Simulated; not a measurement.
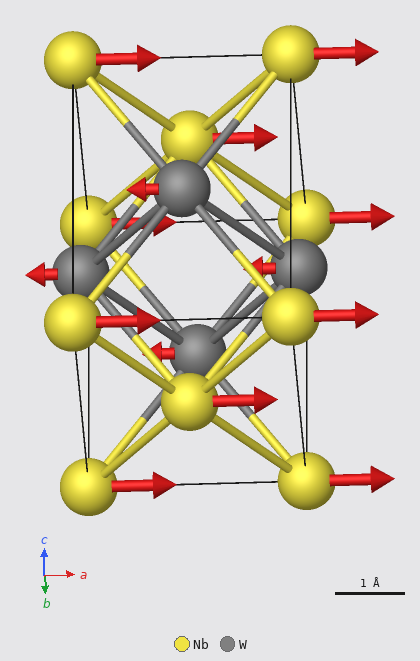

One vibrational mode of a crystal of NbW at the zone centre. The red arrows are the displacements of the atoms (eigenvector over the root of the mass), of arbitrary overall length and sign. A ball-and-stick model of the conventional cell (2 times the calculation's cell), seen from a free direction. Lengths and directions refer to the drawn axes.

Theory: DFT LDA, scalar-relativistic, plane waves, PAW. Settings: plane-wave cutoff 420 eV; k-point mesh 16 × 16 × 10; occupations fermi dirac; smearing width 0.15 eV; no spin polarisation.

The frequencies depend somewhat on the k-mesh and the smearing.

Give the symmetry, activity and frequency of this mode.

This is the B₃u mode at 22.5 meV, optical level 2 of 3, counted from below, infrared-active by symmetry. The Nb sublattice moves against the W sublattice, along a; the kinetic energy is shared as Nb 66 %, W 34 %. The crystal is a metal, so free carriers screen the infrared response.

Timing: the LDA phonon run behind this took 2.2 min on one thread (processor not recorded). The program was a development build.
